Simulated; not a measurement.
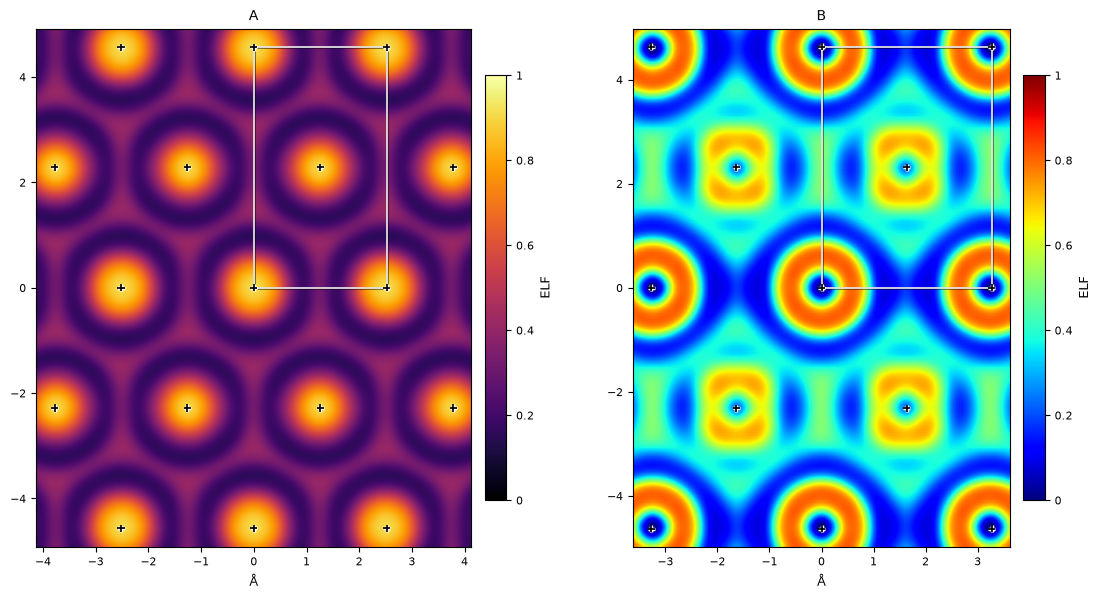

The ELF of 2 systems, each on a plane through atoms (crosses mark nuclei in the plane).

Theory: DFT r2SCAN, scalar-relativistic, plane waves, PAW.

System 1: ZrOs, the (110) plane of the conventional cell. Space group Pm-3m; computed without spin polarisation.

System 2: MnFe, the (011̄) plane of the conventional cell. Space group P4/mmm; a structure from a database of computed crystals, not necessarily the ambient phase; changed on purpose from its base cell (volume × 1.03, shape and atoms relaxed); computed pressure about −3 GPa in this cell; spin-polarised.

```
Mn Fe
1.0
     2.52078    0.00000    0.00000
     0.00000    2.52078    0.00000
     0.00000    0.00000    3.80814
Mn Fe
1 1
Direct
  0.50000 0.50000 0.50000
  0.00000 0.00000 0.00000
```

Match each panel to its system.

Answer. Panel A is system 2, MnFe: the plane holds Mn and Fe. Mn–Mn (2.52 Å): the ELF is about 0.30 at the midpoint. Panel B is system 1, ZrOs: the plane holds Zr and Os. Zr–Os (2.83 Å): the ELF is about 0.30 at the midpoint; no localised pair shows between them.

Wall times with 2 atoms in the input: r2SCAN cell relaxation, 77 s on one thread of Arm Neoverse N1; r2SCAN fixed-volume relaxation, 4.4 min on one thread of Arm Neoverse V1. The times give a sense of scale, and aren't a controlled comparison. The hosts were shared with other jobs. The program was a development build.
